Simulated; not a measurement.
**Two runs on HfO₂**

System: HfO₂ (P2₁2₁2, 12 atoms in the cell).
Method of run A: Kohn-Sham DFT of a periodic cell, PBE, built-in PAW, no spin polarisation.

The structure derives from a Materials Project entry. Text and figures count atoms from 1; the logs count them from 0 in places.

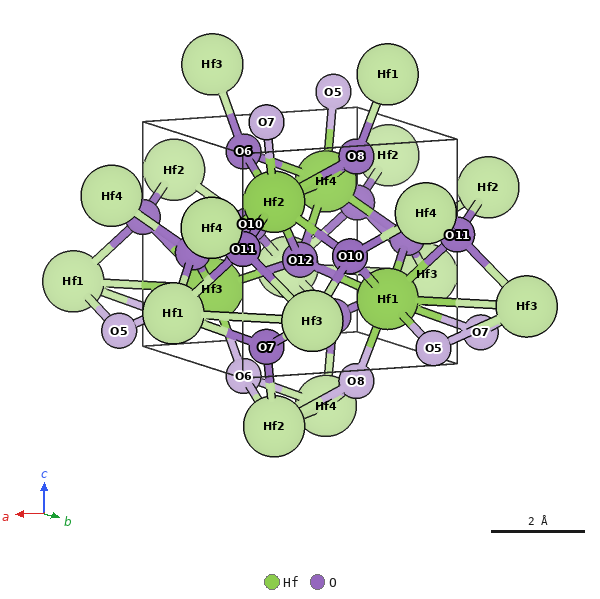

**Figure 1.** The input geometry (ball-and-stick view of the cell of the calculation, seen at an oblique angle; neighbours outside the cell are drawn fainter; atoms are numbered from 1 in the order of the input). An atom can appear more than once, as a periodic image.

**Input file, run A**
```yaml
crystal:
  lattice:
    - [5.0803194, 0.0, 0.0]
    - [0.0, 5.16486745, 0.0]
    - [0.0, 0.0, 4.89088365]
  atoms:
    - { symbol: Hf, position: [0.22259082, 0.78179958, 0.27206794] }
    - { symbol: Hf, position: [0.72259082, 0.71820042, 0.72793206] }
    - { symbol: Hf, position: [0.77740918, 0.21820042, 0.27206794] }
    - { symbol: Hf, position: [0.27740918, 0.28179958, 0.72793206] }
    - { symbol: O, position: [0.18681532, 0.16364878, 0.10453462] }
    - { symbol: O, position: [0.68681532, 0.33635122, 0.89546538] }
    - { symbol: O, position: [0.81318468, 0.83635122, 0.10453462] }
    - { symbol: O, position: [0.31318468, 0.66364878, 0.89546538] }
    - { symbol: O, position: [0.0, 0.5, 0.48905445] }
    - { symbol: O, position: [0.5, 0.0, 0.51094555] }
    - { symbol: O, position: [0.0, 0.0, 0.57562499] }
    - { symbol: O, position: [0.5, 0.5, 0.42437501] }
hamiltonian:
  xc: pbe
  pseudopotentials: { kind: paw }
kpoints:
  mp_grid: { grid: [5, 5, 6] }
scf:
  occupations: { method: fermi_dirac, width: 0.05 }
basis:
  ecutwfc: "800 eV"
output:
  forces: true
  stress: true
  eigenvalues: true
  write_density: true
  write_potential: true
  elf: true
  volumetric_format: npy
```

Launched with:
```bash
dft run input.yaml --threads 4 --pin off --max-ram 11264MiB --backend cpu --events-out ev --progress --plain --runs-dir out
```

Hardware: 4 threads of Arm Neoverse V2, 24 GiB of memory available, shared host.

**Output, shortened to warnings, some set-up lines, iterations and results (run A)**
```
Basis set: ecut = 800 eV, 6603 PW (Γ), exchange–correlation on 96×96×96 points (8 copies of the dense FFT grid, shifted against one another)
Symmetry: 4 space group operations
k-points: 36 of 150 (time reversal used)
Initial density: superposition of atomic densities (neutral atoms: chi_scale 0, normalization atom), corrected by the library's trained network
[...]
SCF iter   1: F=—  HF=-67445.565153 eV  |F-HF|=—  |Δ(HF+E_count)|=         —  Δρ=3.96e-3  dr2=9.60e-3  ethr=1.77e-3  ⟨swp⟩=5.5  Hψ=10365  notcnv=0  defer=114
SCF iter   2: F=—  HF=-67445.564502 eV  |F-HF|=—  |Δ(HF+E_count)|=   6.51e-4  Δρ=1.94e-3  dr2=1.97e-3  ethr=6.31e-6  ⟨swp⟩=2.0  Hψ=6049  notcnv=0  defer=138
SCF iter   3: F=—  HF=-67445.565014 eV  |F-HF|=—  |Δ(HF+E_count)|=   5.12e-4  Δρ=8.36e-4  dr2=4.69e-4  ethr=1.29e-6  ⟨swp⟩=2.0  Hψ=5000  notcnv=0  defer=138
SCF iter   4: F=—  HF=-67445.565218 eV  |F-HF|=—  |Δ(HF+E_count)|=   2.04e-4  Δρ=1.83e-4  dr2=5.09e-5  ethr=3.09e-7  ⟨swp⟩=2.0  Hψ=5426  notcnv=0  defer=138
SCF iter   5: F=—  HF=-67445.565251 eV  |F-HF|=—  |Δ(HF+E_count)|=   3.32e-5  Δρ=1.14e-4  dr2=1.93e-5  ethr=3.35e-8  ⟨swp⟩=2.0  Hψ=5722  notcnv=0  defer=138
SCF iter   6: F=—  HF=-67445.565251 eV  |F-HF|=—  |Δ(HF+E_count)|=   1.69e-7  Δρ=4.02e-5  dr2=3.48e-6  ethr=1.27e-8  ⟨swp⟩=2.0  Hψ=4872  notcnv=0  defer=138
SCF iter   7: F=—  HF=-67445.565252 eV  |F-HF|=—  |Δ(HF+E_count)|=   6.36e-7  Δρ=2.02e-5  dr2=5.39e-7  ethr=2.29e-9  ⟨swp⟩=2.0  Hψ=5157  notcnv=0  defer=138
SCF iter   8: F=-67445.565252 eV  HF=-67445.565252 eV  |F-HF|=2.21e-8  |Δ(HF+E_count)|=   3.27e-8  Δρ=8.56e-6  dr2=8.00e-8  ethr=6.58e-11  ⟨swp⟩=11.5  Hψ=24489  notcnv=0
SCF 1 converged in 8 iterations: F = -67445.565252 eV  dr2 = 8.00e-8
SCF converged after 8 iterations
Free energy (F): -67445.565252 eV
Harris-Foulkes:  -67445.565252 eV  (|F-HF|=2.21e-8)
Internal energy: -67445.565252 eV  (E = F + TS)
E sigma→0 (E₀):  -67445.565252 eV
Fermi energy:    17.858084 eV
--- Per-component energies (eV) ---
  E_band       = 251.421003
  E_kinetic    = 3097.084854
  E_local      = -22941.172087  (includes V_loc(G=0)·N_el)
  E_nonlocal   = -4584.213782
  E_hartree    = 10547.360221
  E_xc         = -1793.852946
  E_vxc        = -1822.999311  (∫ρ·V_xc dr)
  E_paw        = -28977.031787  (= ΣΔE_a)
  E_vpaw       = 5408.014622  (= ΣTr[D̂ρ^β])
  E_aug_tail   = 0.001345  (compensation charges beyond the density's cutoff)
  E_ewald      = -22793.741071
  E_smearing   = -0.000000  (= −TS)
  E_closure    = 0.000000  (closes the sum)
  Σ components = -67445.565252   (vs F -67445.565252, Δ=0.00e0)
--- Forces (eV/Å), atoms counted from 1 ---
  atom   1  Hf     0.06515093    -0.06185707    -0.03457949
  atom   2  Hf     0.06515093     0.06185707     0.03457949
  atom   3  Hf    -0.06515093     0.06185707    -0.03457949
  atom   4  Hf    -0.06515093    -0.06185707     0.03457949
  atom   5  O      0.04389884     0.07884233     0.16246260
  atom   6  O      0.04389884    -0.07884233    -0.16246260
  atom   7  O     -0.04389884    -0.07884233     0.16246260
  atom   8  O     -0.04389884     0.07884233    -0.16246260
  atom   9  O      0.00000000     0.00000000    -0.00342478
  atom  10  O      0.00000000     0.00000000     0.00342478
  atom  11  O      0.00000000     0.00000000     0.17101070
  atom  12  O      0.00000000     0.00000000    -0.17101070
  max |Σ_I F_I| component: 5.55e-17 eV/Å
--- Stress (GPa, compression-positive) ---
        9.332842       0.000000       0.000000
        0.000000      10.058934       0.000000
        0.000000       0.000000      10.333299
  P = ⅓ Tr σ = 9.9084 GPa (99.084 kbar)
```

For run B the input was changed thus:
```diff
-  mp_grid: { grid: [5, 5, 6] }
+  mp_grid: { grid: [4, 4, 5] }
-basis:
-  ecutwfc: "800 eV"
```

What does this change do to the results?

The free energy of run B is 5.4 meV per atom higher, the joint effect of these numerical settings. The gap on the mesh goes from 3.86 to 3.94 eV. The number of SCF iterations is the same. The irreducible k-points go from 36 to 27. The plane waves at Γ go from 6603 to 2505. On the same kind of shared host run B took about 0.31 times as long.

**Output, shortened to warnings, some set-up lines, iterations and results (run B)**
```
Basis set: ecut = 420 eV, 2505 PW (Γ), exchange–correlation on 72×72×72 points (8 copies of the dense FFT grid, shifted against one another)
Symmetry: 4 space group operations
k-points: 27 of 80 (time reversal used)
Initial density: superposition of atomic densities (neutral atoms: chi_scale 0, normalization atom), corrected by the library's trained network
[...]
SCF iter   1: F=—  HF=-67445.499729 eV  |F-HF|=—  |Δ(HF+E_count)|=         —  Δρ=3.89e-3  dr2=9.35e-3  ethr=1.77e-3  ⟨swp⟩=5.1  Hψ=7743  notcnv=0  defer=88
SCF iter   2: F=—  HF=-67445.499317 eV  |F-HF|=—  |Δ(HF+E_count)|=   4.13e-4  Δρ=1.90e-3  dr2=1.83e-3  ethr=6.15e-6  ⟨swp⟩=2.0  Hψ=4482  notcnv=0  defer=92
SCF iter   3: F=—  HF=-67445.500011 eV  |F-HF|=—  |Δ(HF+E_count)|=   6.95e-4  Δρ=7.39e-4  dr2=4.28e-4  ethr=1.21e-6  ⟨swp⟩=2.0  Hψ=3761  notcnv=0  defer=92
SCF iter   4: F=—  HF=-67445.500172 eV  |F-HF|=—  |Δ(HF+E_count)|=   1.61e-4  Δρ=1.68e-4  dr2=4.39e-5  ethr=2.82e-7  ⟨swp⟩=2.0  Hψ=3793  notcnv=0  defer=92
SCF iter   5: F=—  HF=-67445.500017 eV  |F-HF|=—  |Δ(HF+E_count)|=   1.55e-4  Δρ=9.86e-5  dr2=1.42e-5  ethr=2.89e-8  ⟨swp⟩=2.0  Hψ=4285  notcnv=0  defer=92
SCF iter   6: F=—  HF=-67445.500013 eV  |F-HF|=—  |Δ(HF+E_count)|=   3.89e-6  Δρ=3.74e-5  dr2=2.13e-6  ethr=9.31e-9  ⟨swp⟩=2.0  Hψ=4102  notcnv=0  defer=92
SCF iter   7: F=—  HF=-67445.500013 eV  |F-HF|=—  |Δ(HF+E_count)|=   5.71e-7  Δρ=1.69e-5  dr2=3.30e-7  ethr=1.40e-9  ⟨swp⟩=2.0  Hψ=3882  notcnv=0  defer=92
SCF iter   8: F=-67445.500013 eV  HF=-67445.500014 eV  |F-HF|=1.23e-8  |Δ(HF+E_count)|=   9.26e-9  Δρ=7.34e-6  dr2=5.40e-8  ethr=6.58e-11  ⟨swp⟩=13.5  Hψ=17408  notcnv=0
SCF 1 converged in 8 iterations: F = -67445.500013 eV  dr2 = 5.40e-8
SCF converged after 8 iterations
Free energy (F): -67445.500013 eV
Harris-Foulkes:  -67445.500014 eV  (|F-HF|=1.23e-8)
Internal energy: -67445.500013 eV  (E = F + TS)
E sigma→0 (E₀):  -67445.500013 eV
Fermi energy:    17.855286 eV
--- Per-component energies (eV) ---
  E_band       = 252.179847
  E_kinetic    = 3098.372990
  E_local      = -22940.526610  (includes V_loc(G=0)·N_el)
  E_nonlocal   = -4586.627873
  E_hartree    = 10546.716687
  E_xc         = -1794.163014
  E_vxc        = -1823.392584  (∫ρ·V_xc dr)
  E_paw        = -28975.551031  (= ΣΔE_a)
  E_vpaw       = 5410.902134  (= ΣTr[D̂ρ^β])
  E_aug_tail   = 0.019908  (compensation charges beyond the density's cutoff)
  E_ewald      = -22793.741071
  E_smearing   = -0.000000  (= −TS)
  E_closure    = -0.000000  (closes the sum)
  Σ components = -67445.500013   (vs F -67445.500013, Δ=0.00e0)
--- Forces (eV/Å), atoms counted from 1 ---
  atom   1  Hf     0.06635704    -0.06310814    -0.03703054
  atom   2  Hf     0.06635704     0.06310814     0.03703054
  atom   3  Hf    -0.06635704     0.06310814    -0.03703054
  atom   4  Hf    -0.06635704    -0.06310814     0.03703054
  atom   5  O      0.04537364     0.08000027     0.15928849
  atom   6  O      0.04537364    -0.08000027    -0.15928849
  atom   7  O     -0.04537364    -0.08000027     0.15928849
  atom   8  O     -0.04537364     0.08000027    -0.15928849
  atom   9  O      0.00000000     0.00000000    -0.00428514
  atom  10  O      0.00000000     0.00000000     0.00428514
  atom  11  O      0.00000000    -0.00000000     0.17386339
  atom  12  O      0.00000000     0.00000000    -0.17386339
  max |Σ_I F_I| component: 4.30e-17 eV/Å
--- Stress (GPa, compression-positive) ---
        9.375838       0.000000       0.000000
        0.000000      10.095824       0.000000
        0.000000       0.000000      10.369406
  P = ⅓ Tr σ = 9.9470 GPa (99.470 kbar)
```

**The two runs side by side**

| quantity | run A | run B |
| --- | --- | --- |
| outcome | converged | converged |
| free energy per atom (eV) | −5620.4638 | −5620.4583 |
| gap on the mesh (eV) | 3.86 | 3.94 |
| pressure (GPa) | 9.91 | 9.95 |
| largest force (eV/Å) | 0.186 | 0.184 |
| SCF iterations | 8 | 8 |
| irreducible k-points | 36 | 27 |
| plane waves at Γ | 6603 | 2505 |
| wall time (shared host) | 34 s | 10 s |

For both runs: Spin–orbit coupling is left out, which matters for Hf. The cell is under a pressure of 9.9 GPa at this level, so it is not at its volume of zero pressure.
